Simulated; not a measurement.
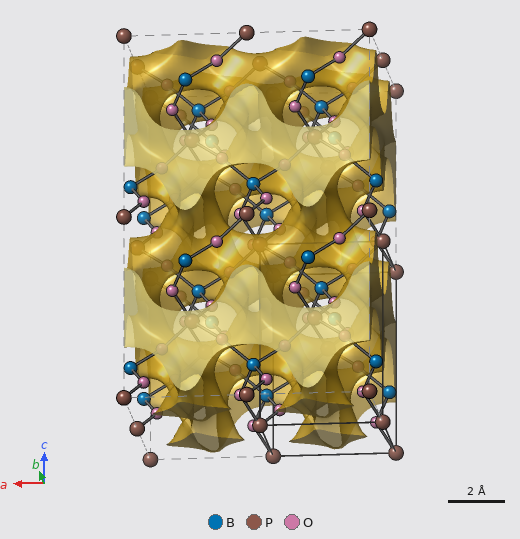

Crystal voids of BPO₄ (I-4, No. 82): the yellow surface encloses the regions where the procrystal electron density, the sum of the densities of spherically averaged neutral Hartree-Fock atoms, is below 0.01 e/bohr³ (2×2×2 cells, view from a free direction). No self-consistent density enters. Pale faces close the region where the drawn box cuts it. The usual level for crystal voids is 0.002 e/bohr³; this crystal has almost no region below it, so a higher level is used, which marks the interstitial space of lowest density.

The cell is taken from the end point of a relaxation with DFT, PBE, plane waves, PAW.

```
B P O
1.0
     4.43378    0.00000    0.00000
     0.00000    4.43378    0.00000
     0.00000    0.00000    6.70952
B P O
2 2 8
Direct
  0.00000 0.50000 0.25000
  0.50000 0.00000 0.75000
  0.00000 0.00000 0.00000
  0.50000 0.50000 0.50000
  0.13274 0.25887 0.12695
  0.75887 0.36726 0.37305
  0.86726 0.74113 0.12695
  0.24113 0.63274 0.37305
  0.63274 0.75887 0.62695
  0.25887 0.86726 0.87305
  0.36726 0.24113 0.62695
  0.74113 0.13274 0.87305
```

> What share of the cell is void by this measure?

The voids take about 26 % of the cell (35 Å³ of 131.9 Å³) and are bounded by about 80 Å² of surface per cell.

> Are the voids connected in the whole crystal?

Where they connect, they form a three-dimensional network.

> How low does the density fall, and where?

To about 0.0025 e/bohr³ near 0.00, 0.00, 0.50 (fractional), 2.1 Å from the nearest nucleus.

> At what density do the voids first join through the crystal?

At about 0.0042 e/bohr³, as a three-dimensional network.

Cost: the PBE relaxation behind this (6 atoms in its input) needed 46 s of wall time on 2 threads of AMD EPYC 7R13 (Zen 3). Command: `dft run input.yaml --threads 2 --pin off --max-ram 29491MiB --backend cpu --events-out ev --progress --plain --runs-dir out`. The host was shared, so the time is rough. The program was a development build.
